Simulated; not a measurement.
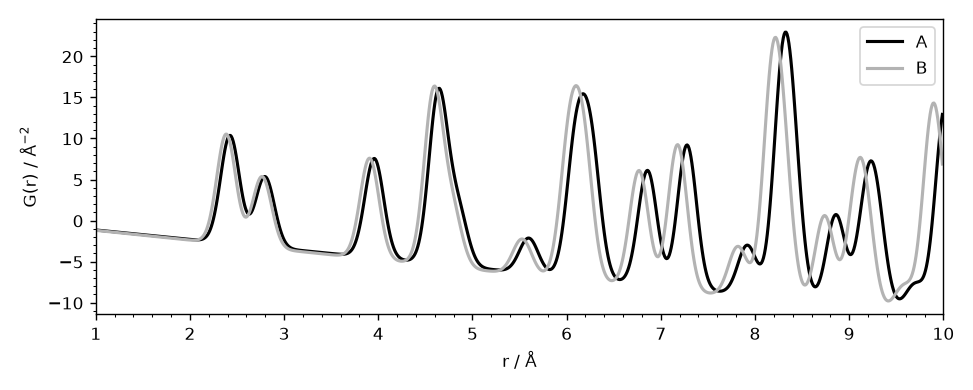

Simulated X-ray pair distribution function, G(r) = R(r)/r − 4πρ₀r, summed over the atomic distances of the structure with each pair weighted by the product of the atomic numbers (X-ray weights at Q = 0); every distance is a Gaussian of σ = 0.10 Å. No termination ripples are included. Both curves are of Ni in space group Im-3m, for two cells of different size. A: coordinates from a relaxation with the program, DFT PBE, scalar-relativistic, plane waves, PAW; B: coordinates from a relaxation with DFT r2SCAN, scalar-relativistic, plane waves, PAW.

**How does the volume of B compare with that of A?**

Cell A is larger: the volume of B is 3.8 % below that of A (10.99 and 10.57 Å³ per atom), a mean linear change of -1.3 %. The shortest distance is 2.426 Å in A and 2.395 Å in B.

**Give both cells.**

Cell A: a = 2.801 Å, b = 2.801 Å, c = 2.801 Å, α = 90.00°, β = 90.00°, γ = 90.00°
Cell B: a = 2.765 Å, b = 2.765 Å, c = 2.765 Å, α = 90.00°, β = 90.00°, γ = 90.00°

Wall time of the runs: PBE cell relaxation, 56 s; r2SCAN cell relaxation, 2.2 min. They ran on one thread (processor not recorded). This isn't a like-for-like benchmark. The program was a development build.
